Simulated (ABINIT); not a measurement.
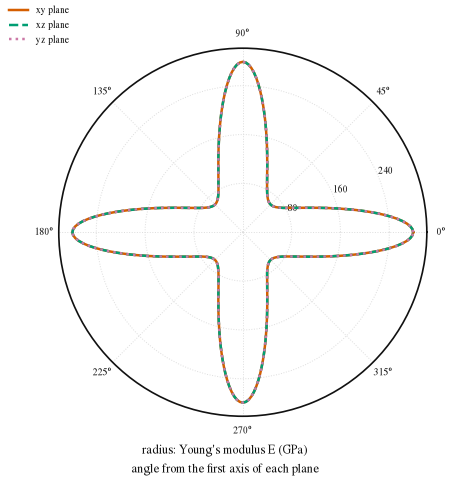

The figure shows the Young's modulus as a function of direction in the xy, xz and yz planes.

Method: plane-wave DFT, no spin polarisation; elastic constants in Voigt order on the axes of the given cell (ABINIT 10.8.3). Level: LDA.

For which of these solids was it computed?
A. Al₂O₃, R-3c (No. 167), 8.3 Å³/atom
B. Si, Fd-3m (No. 227), 19.6 Å³/atom
C. ScF₃, Pm-3m (No. 221), 15.6 Å³/atom

C, ScF₃: E along x, y, z: 279, 279, 279 GPa. The others give: Al₂O₃, E along x, y, z: 430, 430, 454 GPa; Si, E along x, y, z: 125, 125, 125 GPa.

Timing: 3 timed runs behind this (LDA elastic-constant) took 3.2 to 25 min of wall time each, on 1 to 4 threads or MPI ranks of various AMD EPYC and Intel Xeon processors. Shared hosts.
